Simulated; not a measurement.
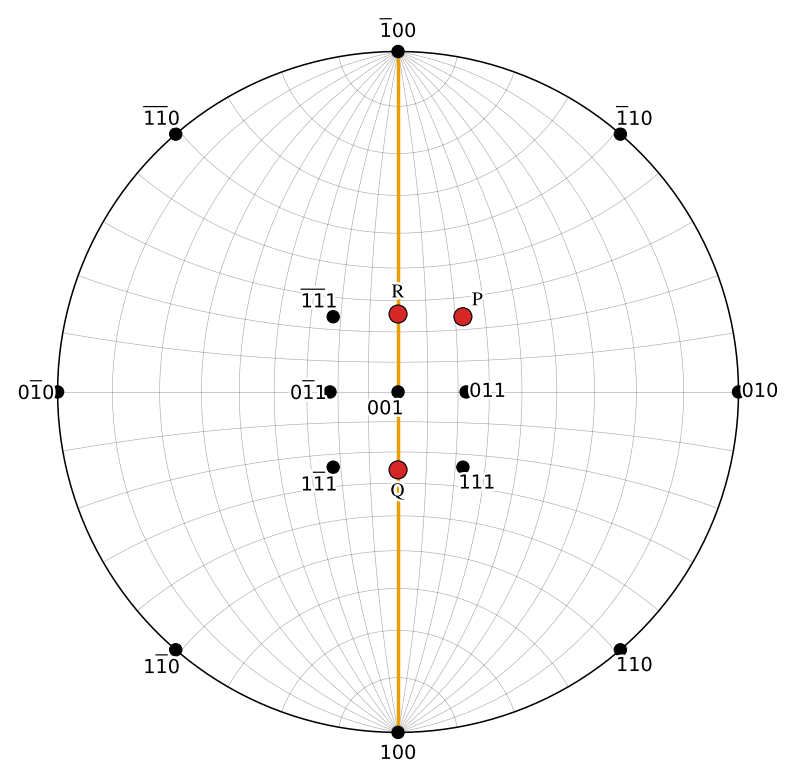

For VIr, the geometry relaxed with DFT PBE+D3(BJ), scalar-relativistic, plane waves, PAW: stereographic projection of plane normals (upper hemisphere) centred on (0 0 1). All values are computed from the atomic coordinates in the standard setting (tolerance 0.002 Å).

a = 5.763 Å, b = 6.683 Å, c = 2.783 Å, α = 90.00°, β = 90.00°, γ = 90.00°.

Index the poles marked P, Q, R.

P is (−1 1 1), 32.5° from the centre; Q is (1 0 1), 25.8° from the centre; R is (−1 0 1), 25.8° from the centre.

Which zone does the coloured great circle trace?

The zone [0 1 0]: its poles satisfy k = 0.

What is the angle between the normals of (0 0 1) and (1 0 0), and what are their d_hkl = 1/|g|?

90.0°; d = 2.783 Å and 5.763 Å.

Cost: the PBE+D3(BJ) cell relaxation behind this (4 atoms in its input) took 2.7 min on one thread (processor not recorded). The program was a development build.
